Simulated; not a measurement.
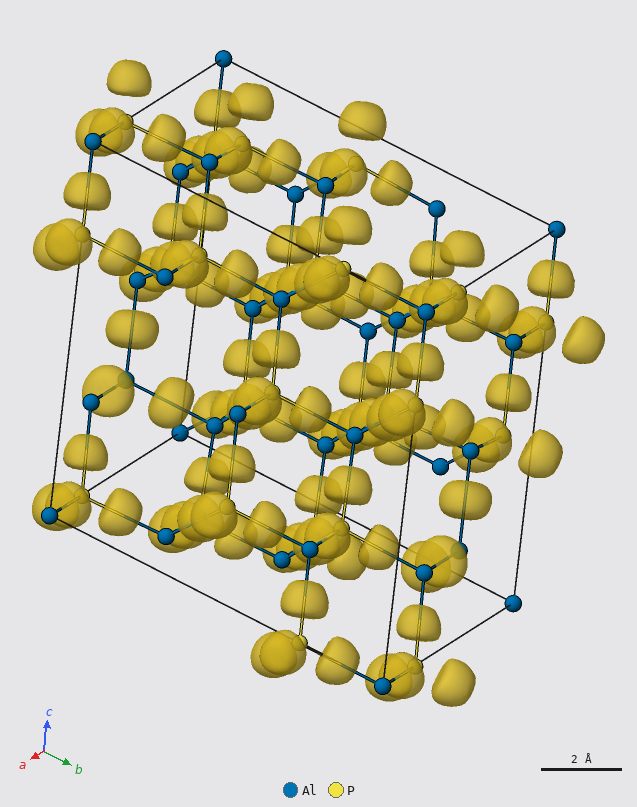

*Al₁₇P₁₅ (cell with a defect). Isosurface of the ELF at 0.85 (yellow), seen slightly off an axis. Core shells and regions of very low density are left out. Sticks mark near contacts.*

The calculation used DFT PBE, scalar-relativistic, plane waves, PAW.

Core electrons are frozen (PAW), and the valence fields are smoothed inside the atomic spheres.

The calculation's input:

```
crystal:
  lattice:
    - [-5.5073398843, 5.5073398843, -5.5073398843]
    - [5.5073398843, -5.5073398843, -5.5073398843]
    - [-5.5073398843, -5.5073398843, 5.5073398843]
  atoms:
    - { symbol: Al, position: [0.5, 0.25, 0.25] }
    - { symbol: Al, position: [0.25, 0.25, 0.5] }
    - { symbol: Al, position: [0.0, 0.25, 0.75] }
    - { symbol: Al, position: [0.75, 0.0, 0.25] }
    - { symbol: Al, position: [0.75, 0.25, 0.0] }
    - { symbol: Al, position: [0.5, 0.0, 0.5] }
    - { symbol: Al, position: [0.25, 0.0, 0.75] }
    - { symbol: Al, position: [0.0, 0.75, 0.25] }
    - { symbol: Al, position: [1.0, 1.0, 1.0] }
    - { symbol: Al, position: [0.75, 0.75, 0.5] }
    - { symbol: Al, position: [0.5, 0.75, 0.75] }
    - { symbol: Al, position: [0.25, 0.5, 0.25] }
    - { symbol: Al, position: [0.25, 0.75, 0.0] }
    - { symbol: Al, position: [0.0, 0.5, 0.5] }
    - { symbol: Al, position: [0.75, 0.5, 0.75] }
    - { symbol: Al, position: [0.5, 0.5, 0.0] }
    - { symbol: Al, position: [0.5, 0.0, 0.25] }
    - { symbol: P, position: [0.25, 0.0, 0.5] }
    - { symbol: P, position: [0.0, 0.0, 0.75] }
    - { symbol: P, position: [0.75, 0.75, 0.25] }
    - { symbol: P, position: [0.75, 0.0, 0.0] }
    - { symbol: P, position: [0.5, 0.75, 0.5] }
    - { symbol: P, position: [0.25, 0.75, 0.75] }
    - { symbol: P, position: [0.0, 0.5, 0.25] }
    - { symbol: P, position: [0.0, 0.75, 0.0] }
    - { symbol: P, position: [0.75, 0.5, 0.5] }
    - { symbol: P, position: [0.5, 0.5, 0.75] }
    - { symbol: P, position: [0.25, 0.25, 0.25] }
    - { symbol: P, position: [0.25, 0.5, 0.0] }
    - { symbol: P, position: [0.0, 0.25, 0.5] }
    - { symbol: P, position: [0.75, 0.25, 0.75] }
    - { symbol: P, position: [0.5, 0.25, 0.0] }
  host:
    lattice:
      - [0.0, 2.7536699422, 2.7536699422]
      - [2.7536699422, 0.0, 2.7536699422]
      - [2.7536699422, 2.7536699422, 0.0]
    atoms:
      - { symbol: Al, position: [0.0, 0.0, 0.0] }
      - { symbol: P, position: [0.75, 0.75, 0.75] }
basis:
  ecutwfc: 420
  xc_grid: 2
kpoints:
  mp_grid: { grid: [2, 2, 2], shift: [0.5, 0.5, 0.5] }
hamiltonian:
  xc: pbe
scf:
  occupations: { method: gaussian, width: 0.01 }
output:
  forces: true
  stress: false
  eigenvalues: true
  charged_corrections:
    defect_position: [0.5, 0.0, 0.25]
    epsilon: [[10.3826, 0.0, 0.0], [0.0, 10.3826, 0.0], [0.0, 0.0, 10.3826]]
  write_density: true
  write_potential: true
  elf: true
  volumetric_format: npy
relax:
  adjacent_minimum: "off"
  f_tol: 0.025
  max_steps: 45
```

Run with:

```sh
dft run input.yaml --threads 4 --pin off --max-ram 6144MiB --backend cpu --events-out ev --progress --plain --runs-dir out
```

The fields are those of the relaxed geometry.

> What do the ELF domains correspond to?

The surface consists of four regions between bonded Al–Al atoms and 60 regions between bonded Al–P atoms, counted in one cell of 32 atoms. Any copies at cell faces, edges or corners count once.

Values along some short contacts:
Al–P (2.37 Å): the ELF peaks at about 0.95 between the atoms. Al–Al (2.55 Å): the ELF peaks at about 0.95 between the atoms.

A run of the PBE relaxation behind this (32 atoms in its input) took 24 s of wall time on 4 threads of Arm Neoverse V1, with a peak memory of 0.95 GiB. The machine was shared, and the program was a development build.
